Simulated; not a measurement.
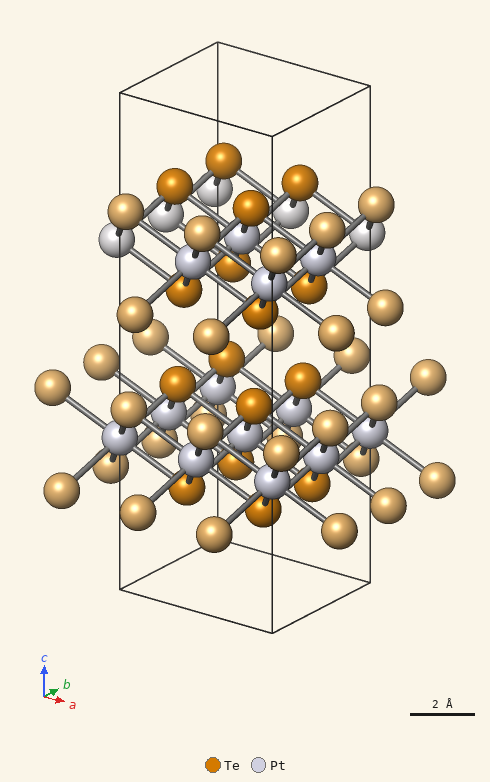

The structure (ball-and-stick view of the 2 × 2 repeat of the cell, with the vacuum cut short, seen slightly off an axis; neighbours outside the cell are drawn fainter). An atom can appear more than once, as a periodic image. Near neighbours in the periodic cell (some may lie outside the picture): Te has 3 Pt at 2.69 Å; Pt has 6 Te at 2.69 Å.

**PtTe2: single-point calculation**

- system: PtTe2 (slab, 6 atoms in the cell)
- method: DFT, PBE, dispersion d3bj, plane waves, PAW, PAW set soft_1

The structure derives from an entry of the Crystallography Open Database.

Input file:
```yaml
crystal:
  lattice:
    - [3.9734936797, 0.0, 0.0]
    - [-1.9867468398, 3.4411464684, 0.0]
    - [0.0, 0.0, 23.1334657177]
  atoms:
    - { symbol: Te, position: [0.6666666667, 0.3333333333, 0.1945233825] }
    - { symbol: Pt, position: [0.0, 0.0, 0.2554034273] }
    - { symbol: Te, position: [0.3333333333, 0.6666666667, 0.3162834721] }
    - { symbol: Te, position: [0.5555555556, 0.4444444444, 0.4632566944] }
    - { symbol: Pt, position: [-0.1111111111, 0.1111111111, 0.5241367392] }
    - { symbol: Te, position: [0.2222222222, 0.7777777778, 0.585016784] }
basis:
  ecutwfc: 420
kpoints:
  mp_grid: { grid: [9, 9, 1] }
hamiltonian:
  xc: pbe
  pseudopotentials: { kind: paw, paw: { folder: soft_1 } }
  dispersion: d3bj
scf:
  max_iter: 50
output:
  forces: true
  eigenvalues: true
efield:
  axis: 3
  dipole_correction: true
  ramp_width: 0.04
```

Run on 2 threads of Arm Neoverse V2, 24 GiB of memory available, shared host.

Launched with:
```bash
dft run input.yaml --threads 2 --pin off --max-ram 6144MiB --backend cpu --events-out ev --progress --plain --runs-dir out
```

Output:
```
Error: YAML parse error: `scf.occupations.method` is required: fixed only where the cell keeps a band gap throughout the run, explicit beside scf.occupations.values (under evaluate: without them), else a smearing such as fermi_dirac (scf.occupations.width is optional; its entry in the input reference gives the default)
```

Outcome:

| quantity | value |
| --- | --- |
| outcome | refused by the program |

A setting was made wrong on purpose: no occupation method (`scf.occupations`). The program refused the input: “YAML parse error: `scf.occupations.method` is required: fixed only where the cell keeps a band gap throughout the run, explicit beside scf.occupations.values (under evaluate: without them), else a smearing such as fermi_dirac (scf.occupations.width is optional; its entry in the input reference gives the default)”

Run time: the run behind this (6 atoms in its input) lasted 0.02 s of wall time on 2 threads of Arm Neoverse V2. The machine was shared, so the time is rough. The program was a development build.
